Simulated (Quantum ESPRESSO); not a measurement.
**A series of single points on PbS**

System: PbS (Cmcm, 4 atoms in the cell).
Method: Kohn-Sham DFT of a periodic cell, r2SCAN, SG15 PBE 1.2, no spin polarisation (Quantum ESPRESSO 7.5).

The 7 runs differ only in the geometry, by an even scaling of the cell at fixed fractional positions. The structure derives from a Materials Project entry.

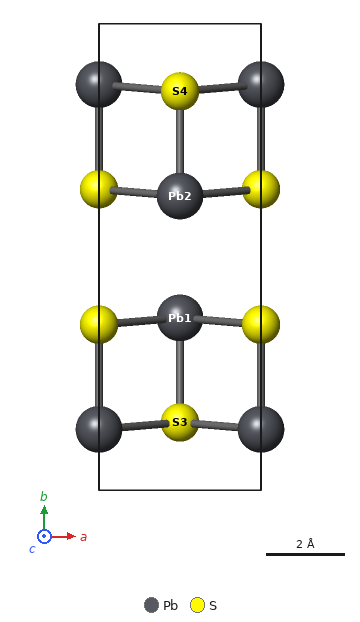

Figure 1. The structure of run 4 (ball-and-stick view of the cell 2 times as large as that of the calculation, set on its symmetry axes, along the c axis; atoms are numbered from 1 in the order of the input). An atom can appear more than once, as a periodic image.

### Input of run 4
```
&CONTROL
  calculation = 'scf'
  prefix = 'pwscf'
  outdir = './tmp'
  pseudo_dir = './pseudo'
  tstress = .true.
  disk_io = 'nowf'
/
&SYSTEM
  ibrav = 0
  nat = 4
  ntyp = 2
  ecutwfc = 56
  nbnd = 28
  input_dft = 'r2scan'
  occupations = 'smearing'
  smearing = 'fd'
  degauss = 0.00367493
  nosym = .true.
  nr1 = 60
  nr2 = 60
  nr3 = 40
/
&ELECTRONS
  conv_thr = 1d-08
  electron_maxstep = 120
  mixing_beta = 0.5
/
ATOMIC_SPECIES
Pb   207.2000 Pb_ONCV_PBE-1.2.upf
S     32.0600 S_ONCV_PBE-1.2.upf
CELL_PARAMETERS angstrom
   2.0799526950   -5.9912968650    0.0000000000
   2.0799526950    5.9912968650    0.0000000000
   0.0000000000    0.0000000000    4.2793209400
ATOMIC_POSITIONS crystal
Pb     0.1305633500    0.8694366500    0.2500000000
Pb     0.8694366500    0.1305633500    0.7500000000
S      0.3547970900    0.6452029100    0.2500000000
S      0.6452029100    0.3547970900    0.7500000000
K_POINTS automatic
3 3 2 0 0 0
```

Command:
```bash
OMP_NUM_THREADS=1 mpirun -n 4 pw.x -in pw.in > pw.out
```

Run 2 differs from it as follows:
```diff
-   2.0799526950   -5.9912968650    0.0000000000
-   2.0799526950    5.9912968650    0.0000000000
-   0.0000000000    0.0000000000    4.2793209400
+   2.0518417802   -5.9103234677    0.0000000000
+   2.0518417802    5.9103234677    0.0000000000
+   0.0000000000    0.0000000000    4.2214851889
```

### Results, with one run withheld

| run | volume per atom (Å³) | free energy per atom, from the lowest run given (meV) | pressure (GPa) | gap on the mesh (eV) |
| --- | --- | --- | --- | --- |
| 1 | 25.064 | 12.43 | 3.21 | 1.92 |
| 2 | 25.597 | ? | ? | ? |
| 3 | 26.130 | 0.00 | 0.48 | 1.95 |
| 4 | 26.664 | 0.14 | −0.68 | 1.96 |
| 5 | 27.197 | 3.93 | −1.72 | 1.96 |
| 6 | 27.730 | 11.00 | −2.65 | 1.97 |
| 7 | 28.263 | 21.00 | −3.48 | 1.97 |

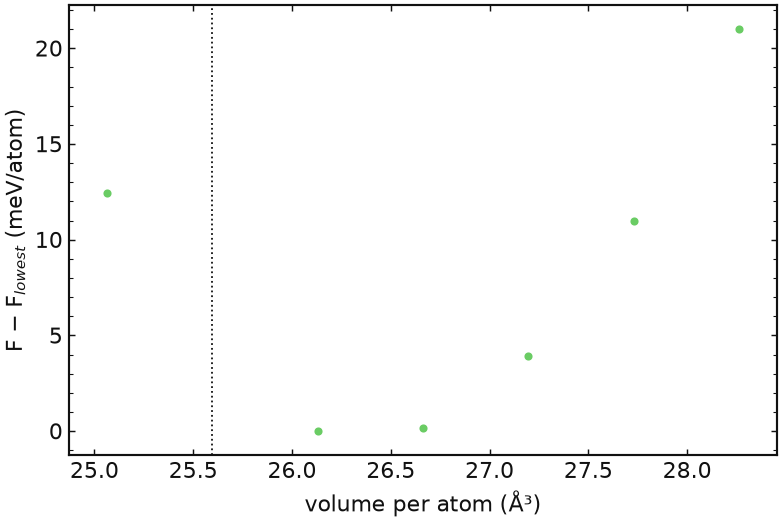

Figure 2. Free energy per atom of the runs given; the dotted line marks run 2.

Fit the runs given and predict run 2.

A cubic polynomial in V^(−2/3) (the Birch–Murnaghan form), fitted to the 6 runs given, misses them by under 0.01 meV per atom. With x = V^(−2/3) − 0.11165 Å⁻², it reads F = 0.8019 − 2015.9 x + 8.3143e+05 x² + 1.5632e+06 x³ (meV per atom). At run 2 it gives 3.94 meV per atom, and the run itself gives 3.95. The slope of the fit gives a pressure −dF/dV of 1.84 GPa there, and the run prints 1.77 GPa. The two needn't agree exactly: the fit is approximate, and the printed stress is taken on a finite basis. The fit has its minimum at 26.375 Å³ per atom, where V d²F/dV² gives 57.6 GPa. Cell shape and fractional positions are held, so this is the stiffness under even scaling; the relaxed bulk modulus wasn't computed and can be far lower in a crystal of layers, chains or molecules like this one. The gap on the mesh goes, without turning, from 1.92 eV in run 1 to 1.97 eV in run 7; run 2 has 1.94 eV. These are gaps of this functional on this mesh, which can miss the band edges; they aren't the measured gap.

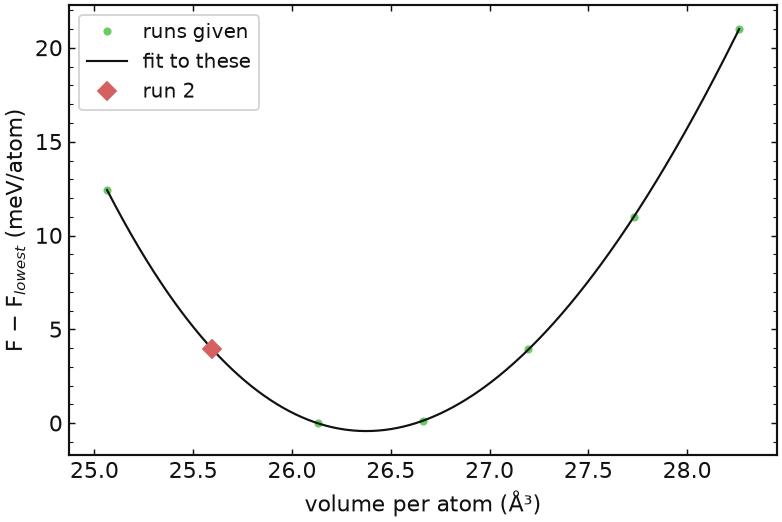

Figure 3. The fit and the withheld run.

### Some lines of the output (run 2)
```
[...]
     total energy              =    -265.32493478 Ry
     total energy              =    -265.56532853 Ry
     total energy              =    -265.57520125 Ry
     total energy              =    -265.58640672 Ry
     total energy              =    -265.58682072 Ry
     total energy              =    -265.58687090 Ry
     total energy              =    -265.58687656 Ry
     total energy              =    -265.58687754 Ry
     total energy              =    -265.58687761 Ry
     the Fermi energy is     9.3991 ev
!    total energy              =    -265.58687762 Ry
     The total energy is F=E-TS. E is the sum of the following terms:
     Computing stress (Cartesian axis) and pressure
          total   stress  (Ry/bohr**3)                   (kbar)     P=       17.70
```

Notes: Further notes kept with the run: potentials made for another functional. Points of doubt noted for this run: coarse mesh; potentials made for another functional. So coarse a mesh can miss the band edges, so the true gap of this method can be much smaller, or zero. Spin–orbit coupling is left out, which matters for Pb. The k-point mesh is coarse for a cell of this size, so the results may not be converged.

Timing: 7 timed runs behind this (r2SCAN single point; inputs of 4 atoms) needed 29 to 32 s of wall time each (median 32 s), on 4 MPI ranks of Arm Neoverse V1. The hosts were shared with other jobs.
